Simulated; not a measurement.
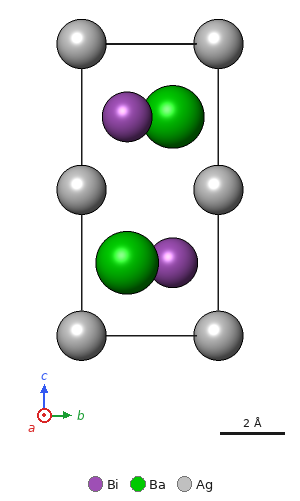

Starting frame of a dynamics run of a 6-atom cell of BaAgBi (set up in P6_3/mmc). The picture is a spheres-only view of the reduced simulation cell, seen along the a axis. Lengths and directions refer to the drawn axes.

Method: DFT, PAW plane waves, PBE.

Input
```yaml
crystal:
  lattice:
    - [2.469951, 4.278077, 0.0]
    - [-2.469951, 4.278077, 0.0]
    - [0.0, 0.0, 9.121815]
  atoms:
    - { symbol: Bi, position: [0.3333, 0.3334, 0.75] }
    - { symbol: Bi, position: [0.6666, 0.6667, 0.25] }
    - { symbol: Ba, position: [0.3333, 0.3334, 0.25] }
    - { symbol: Ba, position: [0.6666, 0.6667, 0.75] }
    - { symbol: Ag, position: [0.0, 0.0, 0.0] }
    - { symbol: Ag, position: [0.0, 0.0, 0.5] }
kpoints:
  mp_grid: { grid: [4, 4, 2] }
magnetization:
  spin_polarized: false
scf:
  occupations: { method: fermi_dirac, width: 0.1 }
hamiltonian:
  pseudopotentials: { kind: paw }
  xc: pbe
basis:
  ecutwfc: 420
md:
  timestep: 1.0
  n_steps: 60
  ensemble: nvt_langevin
  temperature: 300.0
  initial_velocities: maxwell_boltzmann
  seed: 761247
```

Launched with:
```bash
dft run input.yaml --threads 2 --pin off --max-ram 2560MiB --backend cpu --events-out ev --progress --plain --runs-dir out
```

> What does the trajectory do?

Over the second half the temperature averages 293 K (spread ±63 K). The potential energy in the second half lies on average 0.1 meV per atom below the first frame. In the second half of the run the atoms are, in the root-mean-square, this far from where they began (common drift taken out): Ag 0.07 Å, Bi 0.07 Å, Ba 0.07 Å. The run lasts only 60 fs, too short to tell vibration from diffusion.

Along the run (each row but the first and the last is the mean over the interval that it begins):

| time (fs) | potential energy (meV/atom) | T (K) |
| --- | --- | --- |
| 0.0 | 0.0 | 250 |
| 6.0 | 0.6 | 161 |
| 12.0 | 1.0 | 169 |
| 18.0 | 0.8 | 158 |
| 24.0 | 0.5 | 165 |
| 30.0 | 0.1 | 203 |
| 36.0 | -0.1 | 260 |
| 42.0 | -0.3 | 304 |
| 48.0 | -0.5 | 367 |
| 54.0 | 0.0 | 335 |
| 60.0 | 0.5 | 266 |

The paths of the atoms, magnified 5 times:

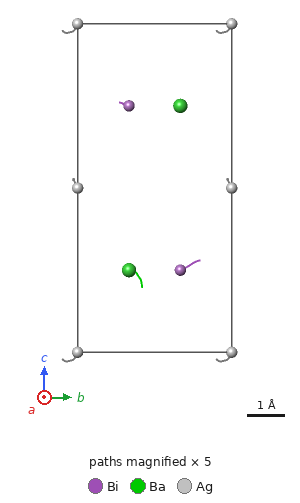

The run took 9.5 min on 2 threads of Arm Neoverse N1 (shared host), peak memory 0.69 GiB.
